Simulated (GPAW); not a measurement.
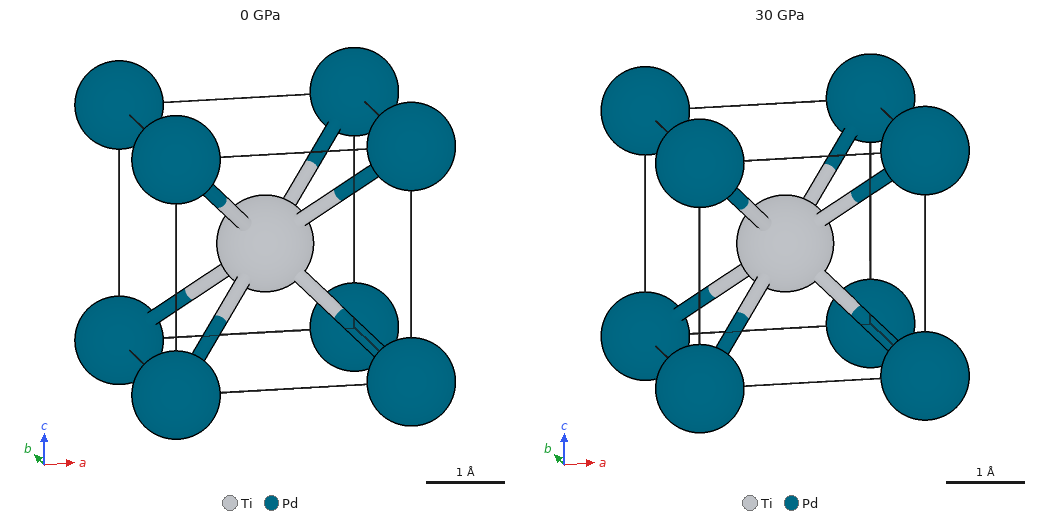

TiPd, caesium chloride (CsCl, B2) type, space group Pm-3m (No. 221), relaxed (cell and atoms) under a series of hydrostatic pressures; the conventional cell is drawn at the lowest and the highest, to one scale (sticks follow a distance rule). The start was a structure as deposited in the Crystallography Open Database.

Alike in all runs: GPAW 26.7.0; functional PBEsol; potentials PAW data sets generated in the run's folder for this functional; cutoff 600 eV; k mesh 8 × 8 × 8 on the run's cell of 2 atoms; occupations fermi-dirac, width 0.05 eV; no spin polarisation; no spin-orbit coupling.

| pressure (GPa) | volume (Å³/atom) | a (Å) |
| --- | --- | --- |
| 0.0 | 15.390 | 3.134 |
| 2.0 | 15.217 | 3.122 |
| 5.0 | ? | ? |
| 9.9 | 14.619 | 3.081 |
| 20.0 | 14.005 | 3.037 |
| 30.0 | 13.507 | 3.001 |

**What equation of state do the given rows imply, and what volume does it predict for the missing row?**

The fit gives V0 = 15.39 Å³/atom, B0 = 172 GPa and B0′ = 4.4, which puts the volume at 5.0 GPa at 14.98 Å³/atom. The run gave volume 14.977 Å³/atom; a 3.106 Å.

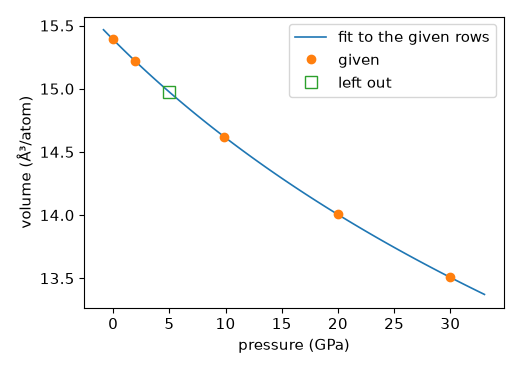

Volume against pressure, with the fit. The structure was kept in its own symmetry, so a change to another phase within this range wouldn't be seen.

Caveat: later steps reuse the first step's grids.

Time and hardware: 6 timed runs behind this (PBEsol cell relaxation; inputs of 2 atoms) took 85 s to 1.7 min of wall time each (median 89 s), on one thread of Arm Neoverse V1. The hosts were shared with other jobs, which can slow a run.
